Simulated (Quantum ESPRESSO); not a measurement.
**A series of single points on Cu**

System: Cu (1 atom in the cell).
Method: Kohn-Sham DFT of a periodic cell, r2SCAN, SG15 PBE 1.2, no spin polarisation (Quantum ESPRESSO 7.5).

The 7 runs differ only in the geometry, by an even scaling of the cell at fixed fractional positions. The structure derives from a Materials Project entry.

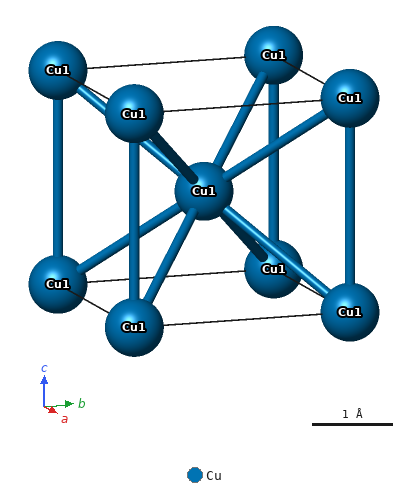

Figure 1. The structure of run 4 (ball-and-stick view of the cell 2 times as large as that of the calculation, set on its symmetry axes, seen slightly off an axis; atoms are numbered from 1 in the order of the input). An atom can appear more than once, as a periodic image.

## Input of run 4
```
&CONTROL
  calculation = 'scf'
  prefix = 'pwscf'
  outdir = './tmp'
  pseudo_dir = './pseudo'
  tprnfor = .true.
  tstress = .true.
  disk_io = 'nowf'
/
&SYSTEM
  ibrav = 0
  nat = 1
  ntyp = 1
  ecutwfc = 88
  nbnd = 16
  input_dft = 'r2scan'
  occupations = 'smearing'
  smearing = 'fd'
  degauss = 0.00367493
  nosym = .true.
  nr1 = 32
  nr2 = 32
  nr3 = 32
/
&ELECTRONS
  conv_thr = 1d-08
  electron_maxstep = 120
  mixing_beta = 0.5
/
ATOMIC_SPECIES
Cu    63.5460 Cu_ONCV_PBE-1.2.upf
CELL_PARAMETERS angstrom
  -1.4427933200    1.4427933200    1.3760814500
   1.4427933200   -1.4427933200    1.3760814500
   1.4427933200    1.4427933200   -1.3760814500
ATOMIC_POSITIONS crystal
Cu     0.0000000000    0.0000000000    0.0000000000
K_POINTS automatic
8 8 8 0 0 0
```

Command:
```bash
OMP_NUM_THREADS=1 mpirun -n 2 pw.x -nk 2 -in pw.in > pw.out
```

Lattice vectors (Å) and fractional positions of run 4:
```
  -1.442793    1.442793    1.376081
   1.442793   -1.442793    1.376081
   1.442793    1.442793   -1.376081
Cu  0.000000  0.000000  0.000000
```

Run 6 differs from it as follows:
```diff
-  -1.4427933200    1.4427933200    1.3760814500
-   1.4427933200   -1.4427933200    1.3760814500
-   1.4427933200    1.4427933200   -1.3760814500
+  -1.4617796199    1.4617796199    1.3941898615
+   1.4617796199   -1.4617796199    1.3941898615
+   1.4617796199    1.4617796199   -1.3941898615
```

## Results, with one run withheld

```csv
run,volume per atom (Å³),"free energy per atom, from the lowest run given (meV)",pressure (GPa)
1,10.771,30.30,13.03
2,11.000,14.60,8.71
3,11.229,4.74,4.86
4,11.458,0.07,1.44
5,11.687,0.00,−1.59
6,11.916,?,?
7,12.146,11.69,−6.67
```

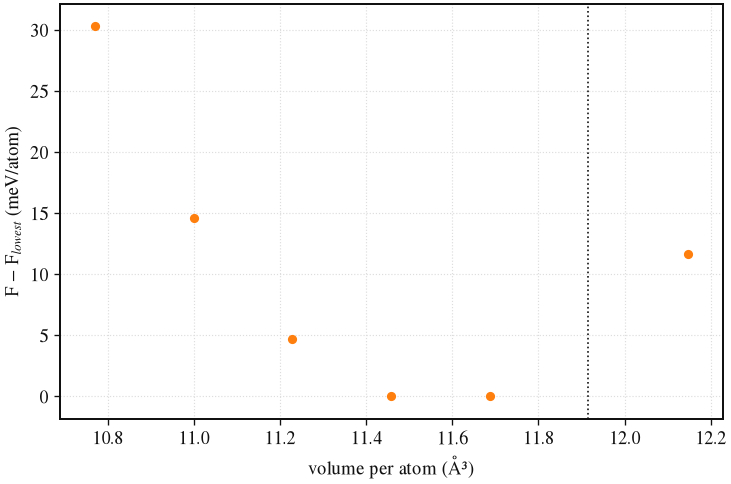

Figure 2. Free energy per atom of the runs given; the dotted line marks run 6.

What should run 6 give?

A cubic polynomial in V^(−2/3) (the Birch–Murnaghan form), fitted to the 6 runs given, misses them by under 0.01 meV per atom. With x = V^(−2/3) − 0.19780 Å⁻², it reads F = 1.3374 + 1559.1 x + 3.3152e+05 x² + 8.598e+05 x³ (meV per atom). At run 6 it gives 4.01 meV per atom, and the run itself gives 4.03. The slope of the fit gives a pressure −dF/dV of −4.13 GPa there, and the run prints −4.30 GPa. The two needn't agree exactly: the fit is approximate, and the printed stress carries an error of its own. The fit has its minimum at 11.575 Å³ per atom, where V d²F/dV² gives 153 GPa. Cell shape and fractional positions are held, so this is the stiffness under even scaling; the relaxed bulk modulus wasn't computed.

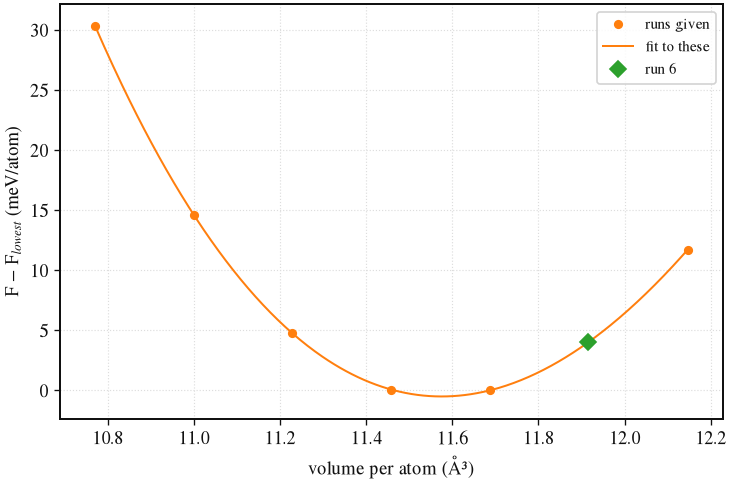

Figure 3. The fit and the withheld run.

## Some lines of the output (run 6)
```
[...]
     number of k points=   260  Fermi-Dirac smearing, width (Ry)=  0.0037
     total energy              =    -365.21320415 Ry
     total energy              =    -365.23887808 Ry
     total energy              =    -365.24150786 Ry
     total energy              =    -365.24188386 Ry
     total energy              =    -365.24200199 Ry
     total energy              =    -365.24200676 Ry
     total energy              =    -365.24200714 Ry
     total energy              =    -365.24200718 Ry
     the Fermi energy is    17.2444 ev
!    total energy              =    -365.24200719 Ry
     The total energy is F=E-TS. E is the sum of the following terms:
     Computing stress (Cartesian axis) and pressure
          total   stress  (Ry/bohr**3)                   (kbar)     P=      -42.99
```

Notes: Further notes kept with the run: potentials made for another functional. Points of doubt noted for this run: coarse mesh; potentials made for another functional.

Run times: 7 timed runs behind this (r2SCAN single point) took 86 s to 1.7 min of wall time each (median 90 s), on 2 MPI ranks of Arm Neoverse V1. The hosts were shared with other jobs.
